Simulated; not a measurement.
Consider OsRu.

Space group P-6m2; the calculation finds a residual pressure of about −13 GPa at this fixed cell. Spin-orbit coupling, left out here, splits and shifts the levels of such heavy elements, by tenths of an eV up to several eV. The cell comes from a database of computed structures, not from a measurement.

```xyz
2
Lattice="2.7270 0.0000 0.0000 -1.3635 2.3617 0.0000 0.0000 0.0000 4.3003" Properties=species:S:1:pos:R:3 pbc="T T T"
Ru    0.0000    0.0000    0.0000
Os    0.0000    1.5744    2.1502
```

Computed with DFT LDA, scalar-relativistic, plane waves, PAW.

**Which states lie at the band edges, or at the Fermi level if it is a metal?**

The calculation finds no gap at the Fermi level. The states at the Fermi level: Ru 4d (50 %) and Os 5d (45 %) by Löwdin projection on a minimal orbital set; in space Ru about 50 % and Os about 50 %.

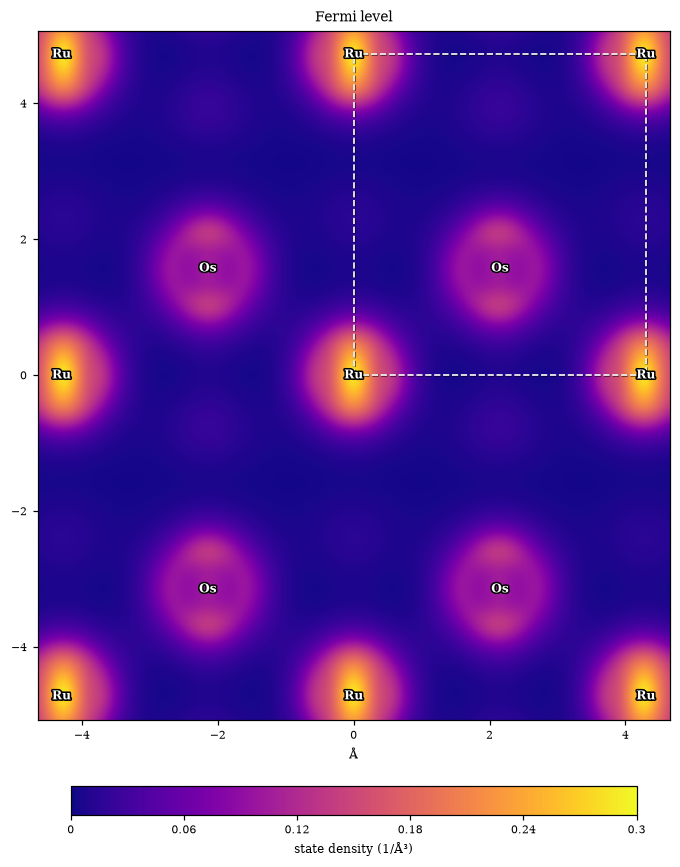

Computed densities of these states (window −0.25 to +0.25 eV about the Fermi level) on the (110) plane of the conventional cell.

The plotted fields are those of the smooth pseudo-waves, so they aren't physical inside the PAW spheres.

Time and hardware: of two timed runs behind this (inputs of 2 atoms), the shorter took 15 s of wall time and the longer 33 s, on one thread of Arm Neoverse N1. Launch command: `dft run input.yaml --threads 1 --pin off --max-ram 2560MiB --backend cpu --events-out ev --progress --plain --runs-dir out`. The hosts were shared, and the program was a development build.
